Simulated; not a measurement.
**Band-structure calculation, with input and output: W**

- system: W (Pm-3n, 8 atoms in the cell)
- method: DFT PBEsol, scalar-relativistic, plane waves, PAW, no spin polarisation

The structure derives from an entry of the Crystallography Open Database. Figures and captions count atoms from 1; the log counts them from 0 in places.

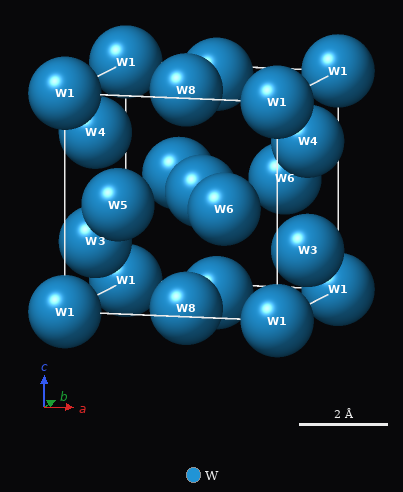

Figure 1. The input geometry (spheres-only view of the cell of the calculation, seen slightly off an axis; atoms are numbered from 1 in the order of the input).

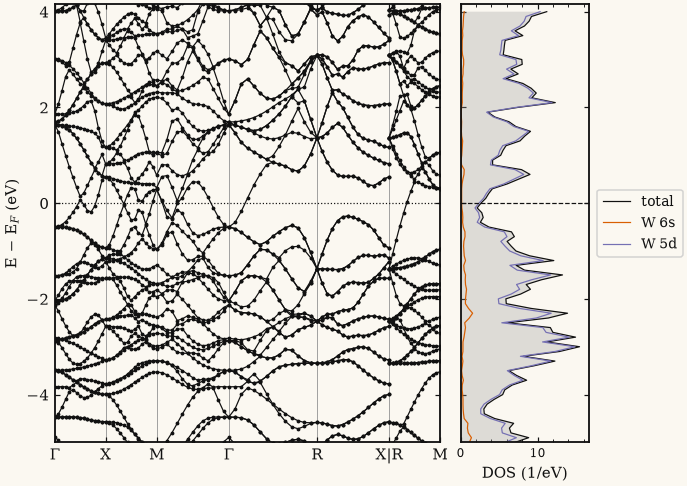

Figure 2. Band structure along Γ–X–M–Γ–R–X|R–M and density of states (projected on Löwdin-orthogonalised atomic shells), with energies from the Fermi level. Bands cross the Fermi level: a metal at this level of theory.

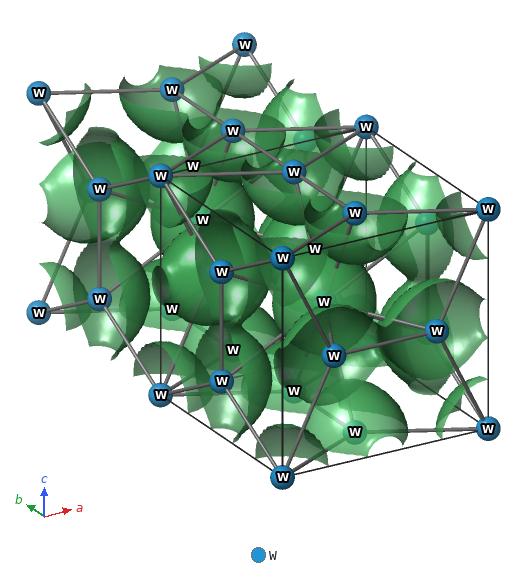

Figure 3. Isosurface of the valence pseudo-density at 0.5 e/Å³ (green), seen at an oblique angle. Sticks mark near contacts. The outline is the cell set on symmetry axes. At this value the density is joined into chains; it holds about 75 % of the electrons treated as valence (semicore included). It is pinched off along the W–W (2.81 Å) contacts. On the grid the lowest density along these lines, outside the cores, is 0.61 e/Å³ (W–W, 2.52 Å) and 0.38 e/Å³ (W–W, 2.81 Å). The fields are those of the smooth PAW valence density.

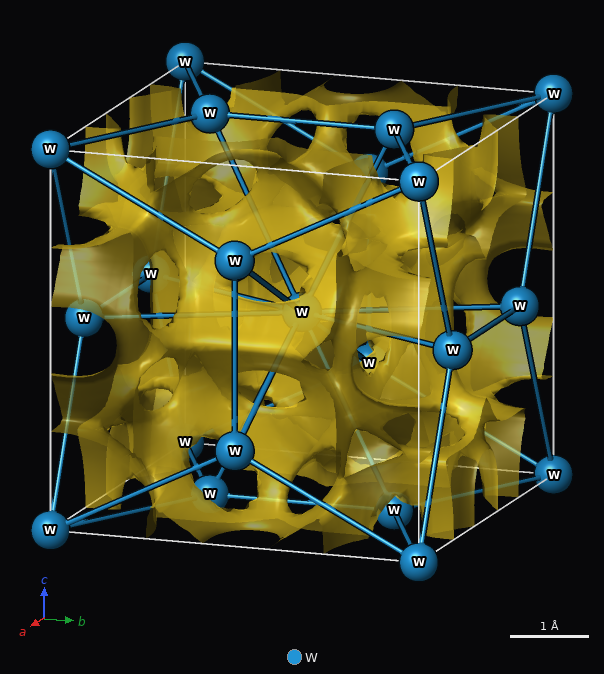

Figure 4. Isosurface of the electron localisation function at 0.4 (yellow), seen slightly off an axis. Only the valence region is drawn (cores and ρ < 0.01 e/Å³ removed). Sticks mark near contacts. The outline is the cell set on symmetry axes. Along the contacts the grid gives the following. W–W (2.52 Å): the ELF is about 0.40 at the midpoint, as expected for metallic bonding. W–W (2.81 Å): the ELF is about 0.35 at the midpoint, which marks metallic bonding.

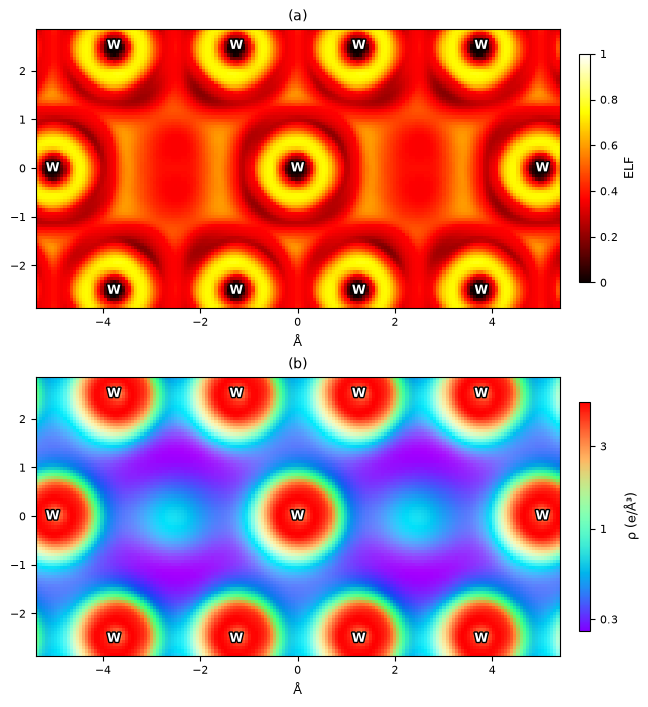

Figure 5. (a) ELF; (b) valence charge density (pseudo) on the (100) plane of the conventional cell. W–W (2.52 Å): the density is about 0.61 e/Å³ at the midpoint; the ELF is about 0.40 at the midpoint, which marks metallic bonding. W–W (2.81 Å): ρ is about 0.38 e/Å³ halfway; the ELF is about 0.35 at the midpoint (nearly free electrons, as in a simple metal). Away from the nuclei the density in this plane falls to 0.26 e/Å³ at its lowest. 5. The strong features right at W lie inside the PAW spheres (semicore, d or f shells) and say nothing about bonding.

These pictures come from the run below.

**Input**
```yaml
crystal:
  lattice:
    - [5.0320434147, 0.0, 0.0]
    - [0.0, 5.0320434147, 0.0]
    - [0.0, 0.0, 5.0320434147]
  atoms:
    - { symbol: W, position: [0.0, 0.0, 0.0] }
    - { symbol: W, position: [0.5, 0.5, 0.5] }
    - { symbol: W, position: [0.0, 0.5, 0.25] }
    - { symbol: W, position: [0.0, 0.5, 0.75] }
    - { symbol: W, position: [0.25, 0.0, 0.5] }
    - { symbol: W, position: [0.75, 0.0, 0.5] }
    - { symbol: W, position: [0.5, 0.75, 0.0] }
    - { symbol: W, position: [0.5, 0.25, 0.0] }
basis:
  ecutwfc: 420
kpoints:
  mp_grid: { grid: [8, 8, 8] }
  band_path:
    path:
      - [[0.0, 0.0, 0.0], [0.0, 0.5, 0.0], [0.5, 0.5, 0.0], [0.0, 0.0, 0.0], [0.5, 0.5, 0.5], [0.0, 0.5, 0.0]]
      - [[0.5, 0.5, 0.5], [0.5, 0.5, 0.0]]
    npoints: 14
hamiltonian:
  xc: pbesol
scf:
  occupations: { method: gaussian, width: 0.1 }
  n_extra_bands: 20
output:
  forces: true
  stress: true
  eigenvalues: true
  populations: true
  dos: { projected: true, de: 0.02, nscf_kmesh: { grid: [12, 12, 12] } }
  bader: true
  write_density: true
  write_potential: true
  elf: true
  volumetric_format: npy
```

Run as:
```bash
dft run input.yaml --threads 2 --pin off --max-ram 5120MiB --backend cpu --events-out ev --progress --plain --runs-dir out
```

**The program's output**
```
scf.n_extra_bands = 20 over 56 filled bands (N_el = 112.0): the run solves 76 bands
Engine: dft, x86_64-unknown-linux-gnu
Pseudopotentials: kind: paw
Pseudopotential: W, paw, valence charge 14, recommended cutoff 420 eV (normal), W.paw
Functional definition: PBEsol
  exchange = pbesol_x
  correlation = pbesol_c
Crystal: 8 atoms, lattice volume = 127.419 Å³
Basis set: ecut = 420 eV, 2517 PW (Γ), exchange–correlation on 72×72×72 points (8 copies of the dense FFT grid, shifted against one another)
Bands: 76, of which v1, the nominal top of the filled ones, is band 56 counted from 1 (55 counted from 0)
Symmetry: 48 space group operations
Space group: Pm-3n (ITA 223), of the structure as read, at distance tolerance 5.0e-5 Å
k-points: 35 of 512
Non-local potential: W, projectors of the file, l = 0: 3, l = 1: 2, l = 2: 2, l = 3: 1
PAW form: soft (Blöchl's): semilocal exchange-correlation on the pseudo side does not see the compensation charge
PAW frozen core: W, regenerated for the run's functional, and the local potential with it (the file was generated under x = pbe(κ = 0.804, μ = 0.2195149727645171), c = pbe(β = 0.06672455060314922))
PAW one-centre angular grid: W, 590 points (default); XC on 64 Gauss nodes
Initial density: superposition of atomic densities (neutral atoms: chi_scale 0, normalization atom), corrected by the library's trained network
Initial wavefunctions: pseudopotential atomic-orbital guess
Functional: x = pbesol(κ = 0.804, μ = 0.12345679012345678), c = pbesol(β = 0.046)
SCF iter   1: F=—  HF=-82051.797642 eV  |F-HF|=—  |Δ(HF+E_count)|=         —  Δρ=5.12e-3  dr2=2.53e-2  ethr=1.77e-3  ⟨swp⟩=5.0  Hψ=10034  notcnv=0  defer=21
preconditioner: auto → Kerker (q_TF=auto, 2.670 Å⁻¹)  [metal: Δε(μ)=0.095 eV  Ē_g=6.208 eV  σ=0.100 eV  W_gap=0.48  n_scr=32 (ndim 8)  ℏωp=22.8 eV  f_vac=0.000  D(μ)=1.96/eV (n_scr^D=6)]
SCF iter   2: F=—  HF=-82051.793439 eV  |F-HF|=—  |Δ(HF+E_count)|=   4.20e-3  Δρ=2.95e-3  dr2=8.81e-3  ethr=2.26e-5  ⟨swp⟩=1.1  Hψ=3082  notcnv=0  defer=60
SCF iter   3: F=—  HF=-82051.791406 eV  |F-HF|=—  |Δ(HF+E_count)|=   2.03e-3  Δρ=1.64e-4  dr2=1.83e-5  ethr=7.87e-6  ⟨swp⟩=2.0  Hψ=2982  notcnv=0  defer=60
SCF iter   4: F=—  HF=-82051.791316 eV  |F-HF|=—  |Δ(HF+E_count)|=   9.09e-5  Δρ=3.16e-5  dr2=6.57e-7  ethr=1.64e-8  ⟨swp⟩=2.1  Hψ=3982  notcnv=0  defer=60
iter 5 did not close the SCF: its close was put off for the readings that it lacked (scf_convergence_deferred on its scf_iter line)
SCF iter   5: F=-82051.791315 eV  HF=-82051.791315 eV  |F-HF|=7.57e-9  |Δ(HF+E_count)|=   3.03e-8  Δρ=4.06e-6  dr2=1.71e-8  ethr=5.86e-10  ⟨swp⟩=2.0  Hψ=2956  notcnv=0  defer=60
SCF iter   6: F=-82051.791315 eV  HF=-82051.791315 eV  |F-HF|=4.37e-11  |Δ(HF+E_count)|=  6.55e-10  Δρ=5.47e-7  dr2=2.35e-10  ethr=1.53e-11  ⟨swp⟩=10.5  Hψ=15178  notcnv=0
SCF 1 converged in 6 iterations: F = -82051.791315 eV  dr2 = 2.35e-10
  greatest PAW one-centre occupation: 1.000 electrons in one spin orbital (limit 2), on the W atom at site 1 (counted from 0), in its partial waves of l = 0
NSCF: frozen V_eff on 86 k-points
NSCF: frozen V_eff on 84 k-points
SCF converged after 6 iterations
Free energy (F): -82051.791315 eV
Harris-Foulkes:  -82051.791315 eV  (|F-HF|=4.37e-11)
Internal energy: -82051.781226 eV  (E = F + TS)
E sigma→0 (E₀):  -82051.786271 eV
Entropy (-TS):   -0.010089 eV (-1.261 meV/atom)
Fermi energy:    22.098496 eV
--- Per-component energies (eV) ---
  E_band       = -682.790791
  E_kinetic    = 3603.027767
  E_local      = -4897.322653  (includes V_loc(G=0)·N_el)
  E_nonlocal   = 25.511552
  E_hartree    = 1756.355924
  E_xc         = -2122.175425
  E_vxc        = -1909.595589  (∫ρ·V_xc dr)
  E_paw        = -67488.724325  (= ΣΔE_a)
  E_vpaw       = -1017.123332  (= ΣTr[D̂ρ^β])
  E_aug_tail   = -0.000538  (compensation charges beyond the density's cutoff)
  E_ewald      = -12930.227864
  E_core_change = 1.774337  (= ΣΔE_core)
  E_smearing   = -0.010089  (= −TS)
  E_closure    = 0.000000  (closes the sum)
  Σ components = -82051.791315   (vs F -82051.791315, Δ=0.00e0)
--- Forces (eV/Å), atoms counted from 1 ---
  atom   1  W      0.00000000     0.00000000     0.00000000
  atom   2  W      0.00000000    -0.00000000     0.00000000
  atom   3  W      0.00000000     0.00000000     0.00000000
  atom   4  W      0.00000000     0.00000000     0.00000000
  atom   5  W      0.00000000     0.00000000     0.00000000
  atom   6  W     -0.00000000    -0.00000000     0.00000000
  atom   7  W     -0.00000000    -0.00000000     0.00000000
  atom   8  W      0.00000000     0.00000000     0.00000000
  max |Σ_I F_I| component: 2.20e-17 eV/Å
--- Stress (GPa, compression-positive) ---
       -0.001843      -0.000000      -0.000000
        0.000000      -0.001843      -0.000000
        0.000000      -0.000000      -0.001843
  P = ⅓ Tr σ = -0.0018 GPa (-0.018 kbar)
--- Band table (eV; the first three rows and the last of 35) ---
  k-point 0: bands = ["-51.8160", "-51.7649", "-51.7649", "-51.6139", "-51.6139", "-51.6139", "-51.3930", "-51.3798", "-16.9685", "-16.9685", "-16.8175", "-16.4776", "-16.4776", "-16.4776", "-16.1278", "-16.1278", "-16.1278", "-15.8952", "-15.8952", "-15.8952", "-15.7869", "-15.7869", "-15.7869", "-15.4559", "-15.4559", "-15.4559", "-15.4484", "-15.4484", "-15.4484", "-15.0647", "-15.0647", "-15.0647", "12.7275", "16.2065", "16.2065", "17.2032", "17.6275", "17.6275", "17.6275", "18.2604", "18.6042", "18.6042", "18.6042", "19.2283", "19.2283", "19.2283", "19.2761", "19.9730", "19.9730", "20.0541", "20.0541", "20.0541", "20.5809", "20.5809", "21.5980", "21.5980", "21.5980", "23.7390", "23.7390", "23.7390", "23.7921", "23.7921", "23.7921", "23.9551", "23.9551", "25.1108", "25.1108", "26.1169", "26.1169", "26.1169", "27.1728", "27.1728", "27.1728", "28.0218", "28.0218", "28.0218"]
  k-point 1: bands = ["-51.8124", "-51.7660", "-51.7607", "-51.6205", "-51.6139", "-51.6139", "-51.3927", "-51.3805", "-16.9726", "-16.9362", "-16.7963", "-16.4725", "-16.4725", "-16.4440", "-16.1489", "-16.1489", "-16.1021", "-15.8911", "-15.8778", "-15.8778", "-15.7996", "-15.7996", "-15.7910", "-15.4913", "-15.4634", "-15.4507", "-15.4507", "-15.4400", "-15.4400", "-15.1397", "-15.0660", "-15.0660", "12.8777", "16.1316", "16.3651", "16.8564", "17.6326", "17.6326", "18.0803", "18.2559", "18.4886", "18.4886", "18.6184", "18.8904", "19.2181", "19.2942", "19.2942", "19.4674", "20.1131", "20.1131", "20.2918", "20.4432", "20.6174", "20.6658", "21.5897", "21.5897", "21.7539", "22.9741", "23.6540", "23.6540", "23.7187", "23.9702", "23.9818", "23.9818", "24.8889", "24.9296", "25.0092", "26.1305", "26.1305", "26.2882", "26.7521", "26.7521", "27.1750", "27.1792", "28.3327", "28.3327"]
  k-point 2: bands = ["-51.8034", "-51.7693", "-51.7475", "-51.6388", "-51.6139", "-51.6139", "-51.3917", "-51.3824", "-16.9792", "-16.9186", "-16.6576", "-16.4606", "-16.4606", "-16.3488", "-16.1881", "-16.1881", "-16.0413", "-15.8795", "-15.8627", "-15.8627", "-15.8136", "-15.8136", "-15.8028", "-15.5885", "-15.5071", "-15.4385", "-15.4385", "-15.4210", "-15.4210", "-15.3454", "-15.0693", "-15.0693", "13.3086", "15.9457", "16.4448", "16.6877", "17.6143", "17.6143", "18.0726", "18.3030", "18.3030", "18.4271", "18.6599", "18.7461", "19.0860", "19.3764", "19.3764", "19.3780", "20.3847", "20.3847", "20.4696", "20.5844", "20.8623", "20.8640", "21.4951", "21.4951", "22.1638", "22.2374", "23.3374", "23.3374", "23.6704", "24.0686", "24.4204", "24.4204", "24.5979", "24.7215", "25.8644", "25.8855", "26.1218", "26.1218", "26.4103", "26.4103", "26.5956", "27.1833", "28.5626", "28.5626"]
  k-point 34: bands = ["-51.6964", "-51.6964", "-51.6964", "-51.6964", "-51.6964", "-51.6964", "-51.3932", "-51.3932", "-16.2738", "-16.2738", "-16.2738", "-16.2738", "-16.2738", "-16.2738", "-16.1694", "-16.1694", "-15.8877", "-15.8877", "-15.8877", "-15.8877", "-15.8877", "-15.8877", "-15.8496", "-15.8496", "-15.8496", "-15.8496", "-15.5213", "-15.5213", "-15.5213", "-15.5213", "-15.5213", "-15.5213", "16.9377", "16.9377", "16.9377", "16.9377", "16.9377", "16.9377", "17.5175", "17.5175", "18.7498", "18.7498", "18.7498", "18.7498", "19.6333", "19.6333", "19.6333", "19.6333", "19.6333", "19.6333", "20.7289", "20.7289", "20.7289", "20.7289", "20.7289", "20.7289", "23.4628", "23.4628", "23.4628", "23.4628", "23.4628", "23.4628", "25.1830", "25.1830", "25.1830", "25.1830", "25.1830", "25.1830", "26.0308", "26.0308", "26.1260", "26.1260", "26.1260", "26.1260", "26.6606", "26.6606"]
--- Löwdin populations: 8 sites ---
  site symbol       q [e]
     0      W     13.8931
     1      W     13.8931
     2      W     13.8646
     3      W     13.8646
     4      W     13.8646
     5      W     13.8646
     6      W     13.8646
     7      W     13.8646
  spilling = 0.009162 (of n_electrons = 112.000000)
--- Bader charges: 8 sites ---
  site symbol  charge [e]  shift [e]
     0      W     -0.2105     0.0000
     1      W     -0.2106     0.0000
     2      W      0.0702     0.0000
     3      W      0.0702     0.0000
     4      W      0.0702     0.0000
     5      W      0.0702     0.0000
     6      W      0.0702     0.0000
     7      W      0.0702     0.0000
  estimated error of the sums over rays = 6.3e-4 e
```

**File bader_charges.tsv**
```
# site	symbol	x_ang	y_ang	z_ang	partial_charge_e	electrons	volume_ang3	relative_density_drop	shared_charge_e	partial_wave_shift_e
# quadrature_error_electrons = 6.3e-4
0	W	0.0000	0.0000	0.0000	-0.21053	74.21053	16.30	-	-0.21053	0.00000
1	W	2.5160	2.5160	2.5160	-0.21058	74.21058	16.30	-	-0.21058	0.00000
2	W	0.0000	2.5160	1.2580	0.07019	73.92981	15.80	-	0.07019	0.00000
3	W	0.0000	2.5160	3.7740	0.07019	73.92981	15.80	-	0.07019	0.00000
4	W	1.2580	0.0000	2.5160	0.07020	73.92980	15.80	-	0.07020	0.00000
5	W	3.7740	0.0000	2.5160	0.07017	73.92983	15.80	-	0.07017	0.00000
6	W	2.5160	3.7740	0.0000	0.07018	73.92982	15.80	-	0.07018	0.00000
7	W	2.5160	1.2580	0.0000	0.07019	73.92981	15.80	-	0.07019	0.00000
```

**File populations.tsv**
```
# site	symbol	l	j	q
# orbitals = lowdin
# n_electrons = 112.000000
# spilling = 0.009162
0	W	0_5S	-	1.961297
0	W	0_6S	-	0.880650
0	W	1_5P	-	5.991110
0	W	2_5D	-	5.060065
1	W	0_5S	-	1.961297
1	W	0_6S	-	0.880650
1	W	1_5P	-	5.991110
1	W	2_5D	-	5.060065
2	W	0_5S	-	1.959539
2	W	0_6S	-	0.894508
2	W	1_5P	-	5.985394
2	W	2_5D	-	5.025163
3	W	0_5S	-	1.959539
3	W	0_6S	-	0.894508
3	W	1_5P	-	5.985394
3	W	2_5D	-	5.025163
4	W	0_5S	-	1.959539
4	W	0_6S	-	0.894508
4	W	1_5P	-	5.985394
4	W	2_5D	-	5.025163
5	W	0_5S	-	1.959539
5	W	0_6S	-	0.894508
5	W	1_5P	-	5.985394
5	W	2_5D	-	5.025163
6	W	0_5S	-	1.959539
6	W	0_6S	-	0.894508
6	W	1_5P	-	5.985394
6	W	2_5D	-	5.025163
7	W	0_5S	-	1.959539
7	W	0_6S	-	0.894508
7	W	1_5P	-	5.985394
7	W	2_5D	-	5.025163
```

**Summary**

| quantity | value |
| --- | --- |
| outcome | converged |
| space group (tolerance 0.01 Å) | Pm-3n (223) |
| electrons treated | 112 |
| free energy | −82051.7913 eV |
| Fermi energy | 22.098 eV |
| gap on the k-point mesh | none (metallic) |
| pressure | 0.00 GPa |
| largest force (length of the vector) | under 0.001 eV/Å |
| hardware | 2 threads of Intel Xeon (Granite Rapids), 32 GiB of memory available, shared host |
| wall time | 45 s (CPU time 89 s) |
| peak memory | 0.82 GiB |

**Notes**

Spin–orbit coupling is left out, which matters for W.
